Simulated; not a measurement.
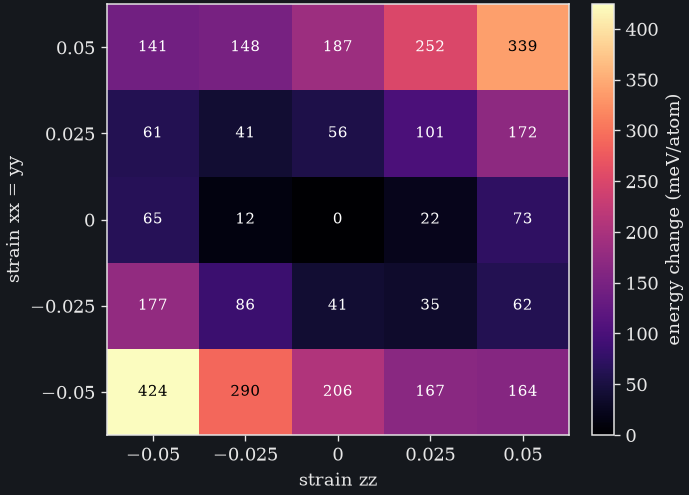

The figure shows the map of the energy change over strain zz and strain xx = yy.

Computed with an electronic-structure code: biaxial strain in the xy plane and strain along z of a crystal, fractional coordinates fixed, by plane-wave density functional theory with PAW datasets, free energies less that of the undisturbed cell, pressure positive in compression. Level: PBEsol, no spin polarisation.

> For which of these solids was it computed?
A. Au, Im-3m (No. 229), 18.2 Å³/atom
B. Ir, Fm-3m (No. 225), 14.1 Å³/atom
C. Ti, Fm-3m (No. 225), 16.7 Å³/atom

B, Ir: energy change from 0 meV/atom to 424 meV/atom. The others give: Au, energy change from −38 meV/atom to 278 meV/atom; Ti, energy change from 0 meV/atom to 146 meV/atom.

For Au, limits of the calculation: reference crystal is not relaxed.

For Ir, limits of the calculation: reference crystal is not relaxed.

For Ti, limits of the calculation: reference crystal is not relaxed.

Cost: 75 of the runs behind this (PBEsol single point) needed 3.2 to 27 s of wall time each (median 16 s), on one thread of various Arm Neoverse and Intel Xeon processors. The hosts were shared, and the program was a development build.
